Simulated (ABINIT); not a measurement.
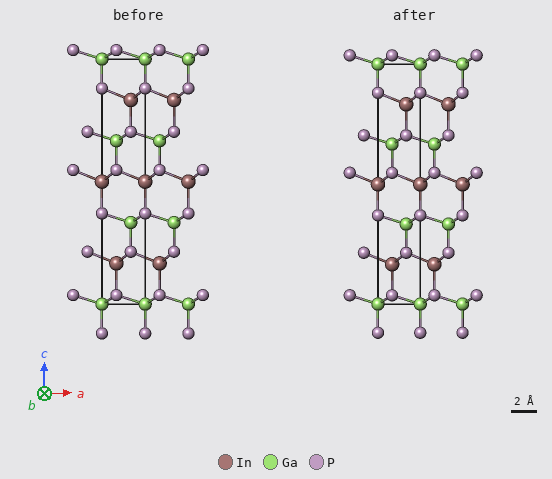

The structure of solid InGaP$_{2}$ (set up in R3m) before (left) and after (right) a relaxation, at one scale.

Style: ball-and-stick. Shown: the conventional cell (3 times the calculation's cell), repeated 2 × 1 × 1 with one cell outlined, along the b axis. Lengths and directions refer to the drawn axes.

The run lets cell and atoms move.

Level of theory: ABINIT, Kohn-Sham DFT of a periodic cell, LDA, JTH PAW LDA v2.0.

Input
```
# Pseudopotentials
pp_dirpath "./"
pseudos "In.LDA_PW-JTH.xml, Ga.LDA_PW-JTH.xml, P.LDA_PW-JTH.xml"

# Structure
acell 13.2947059917 13.2947059917 13.2947059917
rprim
     0.2881731564     0.1663768494     0.9430137729
    -0.2881731564     0.1663768494     0.9430137729
     0.0000000000    -0.3327536988     0.9430137729
ntypat 3
znucl 49 31 15
natom 4
typat 1 2 3 3
xred
     0.4997530000     0.4997530000     0.4997530000
     0.9997810000     0.9997810000     0.9997810000
     0.3700420000     0.3700420000     0.3700420000
     0.8804250000     0.8804250000     0.8804250000
chkprim 0
chksymtnons 0
tolsym 1.0e-6

# Plane-wave basis
ecut 22.0
pawecutdg 44.0

# k points
kptopt 1
ngkpt 6 6 6
nshiftk 1
shiftk 0.0 0.0 0.0

# Exchange and correlation
ixc 7

# Bands and occupations
nband 22
occopt 3
tsmear 0.05 eV

# SCF cycle
nstep 100
tolvrs 1.0e-9

# Output
iomode 3
prtwf 0
prtden 0
prteig 0
prtebands 0
enunit 1
prtvol 2

# Relaxation
ionmov 2
ntime 60
tolmxf 0.0002
optcell 2
dilatmx 1.08
ecutsm 0.5
```

Launched with:
```bash
abinit run.abi > log 2>&1
```

> What changed between the two?

The run was cut off at its time limit before it had confirmed the relaxation, so the last structure need not be the relaxed one. Over 5 geometry steps the energy falls by 85.9 meV per cell of the calculation. Largest force component: 0.066 eV/Å at the start, 0.017 eV/Å at the end. The pressure goes from −4.38 to −0.01 GPa. The largest move relative to the cell is that of the In atom, 0.008 Å along −c. Largest moves by element: In 0.008 Å, Ga 0.005 Å, P 0.003 Å. The volume changes by −6.3 %, with a = b 4.055 → 3.967 Å (−2.2 %), c 19.903 → 19.491 Å (−2.1 %). Near-neighbour distances that change, for instance: In–P 2.582 → 2.520 Å, Ga–P 2.454 → 2.399 Å, In–P 2.523 → 2.473 Å, Ga–P 2.376 → 2.328 Å. The space group stays R3m (No. 160).

Time and hardware: the LDA cell relaxation behind this (4 atoms in its input) was stopped at its time limit after 57 min of wall time on one thread of Intel Xeon at 2.5 GHz (Skylake/Cascade Lake). The host was shared with other jobs, which can slow a run.
